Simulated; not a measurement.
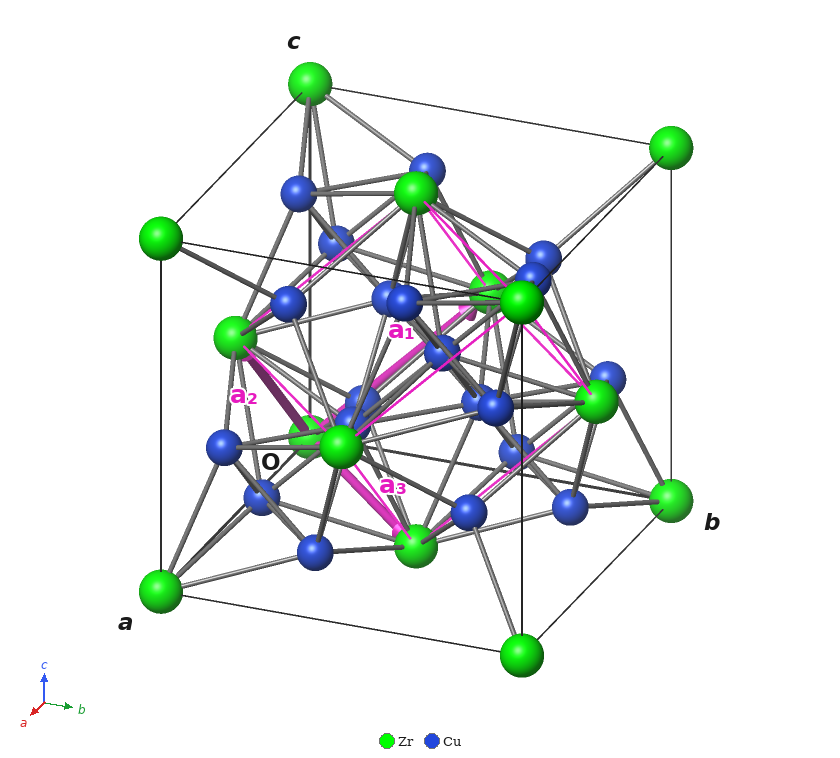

The conventional cell (thin) and a primitive cell (coloured, vectors a₁, a₂, a₃). Crystal: ZrCu₅, the end point of a relaxation in a fixed cell with DFT r2SCAN, scalar-relativistic, plane waves, PAW. The drawing is computed from the coordinates (standard cell, symmetry found to 0.002 Å).

a = 6.959 Å, b = 6.959 Å, c = 6.959 Å, α = 90.00°, β = 90.00°, γ = 90.00°.

What is the centring, and how are the primitive vectors built?

F, face-centred cubic, with lattice points at (0, 0, 0), (1/2, 1/2, 0), (1/2, 0, 1/2), (0, 1/2, 1/2). a₁ = 1/2 b + 1/2 c; a₂ = 1/2 a + 1/2 c; a₃ = 1/2 a + 1/2 b.

Give the primitive cell's size and content.

Edges 4.920, 4.920, 4.920 Å; angles 60.00°, 60.00°, 60.00°; volume 84.24 Å³, 1/4 of the conventional cell; 6 of its 24 atoms.

A run of the r2SCAN relaxation behind this (6 atoms in its input) needed 1.7 min of wall time on one thread of Intel Xeon Platinum 8259CL (Skylake/Cascade Lake). The host was shared, and the program was a development build.
